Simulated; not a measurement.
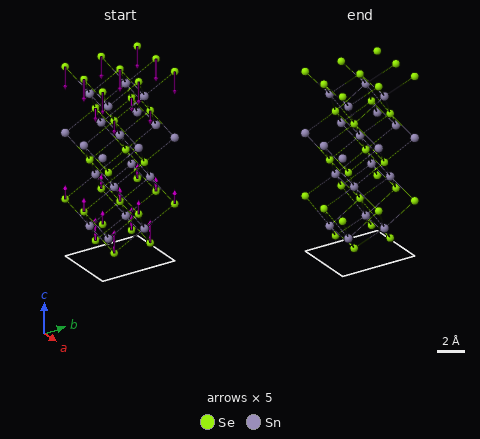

The structure of a slab of composition Sn4Se5 (cut from the Fm-3m phase) before (left) and after (right) a relaxation, at one scale. The purple arrows give the displacements, magnified 5 times.

A ball-and-stick model of the 2 × 2 repeat of the cell, outlined in the plane, without the vacuum, seen slightly off an axis.

Case: (1 1 1) slab, atoms relaxed. The slab is the (1 1 1) face of SnSe.

The calculation used an electronic-structure code, DFT PBEsol, scalar-relativistic, plane waves, PAW. (plane-wave cutoff 420 eV; k-point mesh 9 × 9 × 1; occupations gaussian; smearing width 0.05 eV; no spin polarisation; dipole correction; atoms relaxed in a fixed cell; force threshold 0.02 eV/Å; at most 60 steps)

**Summarise the run.**

After 4 geometry steps the energy has fallen by 0.733 eV per cell of the calculation. The largest force component goes from 1.9 to 0.0025 eV/Å. The largest moves relative to the structure's centre, 0.38 Å, are those of Se atoms. By element the largest moves are Se 0.38 Å, Sn 0.03 Å. The cell doesn't change. Among the contacts that change: Se–Sn 2.973 → 2.780 Å, Se–Sn 2.973 → 3.103 Å, Se–Sn 2.973 → 2.857 Å, Se–Sn 2.973 → 2.958 Å. Bond angles that change, for instance: Se–Sn–Se 180.0° → 170.7°, Se–Sn–Se 90.0° → 98.2°, Sn–Se–Sn 90.0° → 98.2°.

Timing: a run of the PBEsol relaxation behind this (9 atoms in its input) took 7.7 min of wall time on one thread of Intel Xeon at 2.5 GHz (Skylake/Cascade Lake), with a peak memory of 0.8 GiB. Launch command: `dft run input.yaml --threads 1 --pin off --max-ram 2560MiB --backend cpu --events-out ev --progress --plain --runs-dir out`. The host was shared, so the time is rough. The program was a development build.
